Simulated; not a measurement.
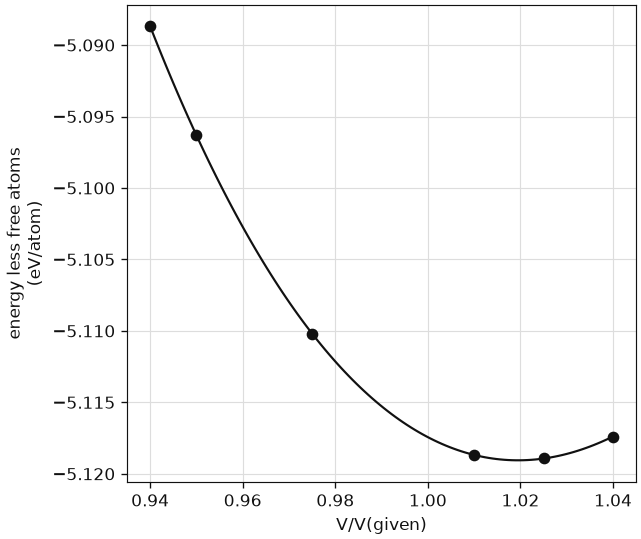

The plot gives the computed energy less free atoms against V/V(given).

Method: periodic Kohn-Sham DFT of a crystal at fixed atoms, scaled to the stated factor times the given cell; pressure positive in compression, energy less spherical unpolarised free atoms. Level: PBE.

Q: For which of these solids was it computed?
A. Be, Im-3m (No. 229), 7.9 Å³/atom
B. BaS, Fm-3m (No. 225), 32.6 Å³/atom
C. AlN, P6_3mc (No. 186), 10.4 Å³/atom

A: B, BaS: energy less free atoms from −5.1189 eV/atom to −5.0887 eV/atom, V0 33.21 Å³/atom, B0 41.2 GPa. The others give: Be, energy less free atoms from −3.6301 eV/atom to −3.6175 eV/atom, V0 7.814 Å³/atom, B0 124 GPa; AlN, energy less free atoms from −7.4403 eV/atom to −7.3960 eV/atom.

For AlN, limits of the calculation: the atomic fractions, and in a volume scan the shape, are frozen while scaling, which makes layered, chain and framework solids too stiff.

For BaS, limits of the calculation: no spin-orbit coupling on heavy atoms.

Cost: 22 timed runs behind this took 4.5 to 20 s of wall time each (median 5.2 s), on one thread of Intel Xeon 6975P-C (Granite Rapids) or Intel Xeon Platinum 8488C (Sapphire Rapids). The hosts were shared with other jobs. The program was a development build.
